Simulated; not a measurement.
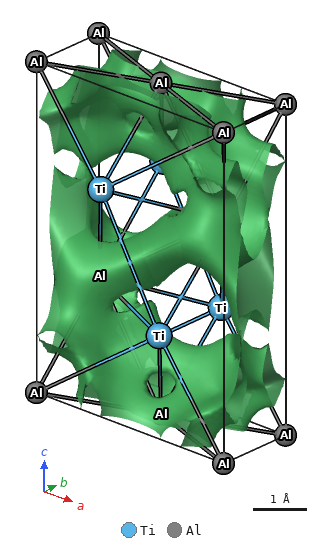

Figure 1: TiAl2. Isosurface of the ELF at 0.6 (green), seen slightly off an axis. Only the valence region is drawn (cores and ρ < 0.01 e/Å³ removed). Sticks mark near contacts.

Space group P1; changed on purpose from its base cell (atom 5 moved 0.06 A); not relaxed (largest force 0.5 eV/Å); computed without spin polarisation.

These are results of an electronic-structure code, DFT PBEsol, scalar-relativistic, plane waves, PAW, not measurements.

```
Ti Al
1.0
     3.90067    0.00000    0.00000
     0.00000    0.00000   -3.97242
    -1.95033    6.02628    0.00000
Ti Al
2 4
Direct
  0.34191 0.99819 0.68713
  0.65435 0.99819 0.31201
  0.99813 0.99819 0.99957
  0.17103 0.49819 0.34538
  0.83647 0.50903 0.65632
  0.49813 0.49819 0.99957
```

> What do the ELF domains correspond to?

At this value the surface marks out one network that runs through the whole crystal, counted in one cell of 6 atoms. Regions shared between cells count once. Along the contacts the grid gives the following. Al–Al (2.68 Å): the ELF peaks at about 0.70 between the atoms. Ti–Al (2.71 Å): the ELF is about 0.35 at the midpoint.

Cost: the PBEsol single point behind this (6 atoms in its input) took 64 s of wall time on 2 threads of Arm Neoverse V1, with a peak memory of 0.92 GiB. Command: `dft run input.yaml --threads 2 --pin off --max-ram 5120MiB --backend cpu --events-out ev --progress --plain --runs-dir out`. The host was shared, so the time is rough. The program was a development build.
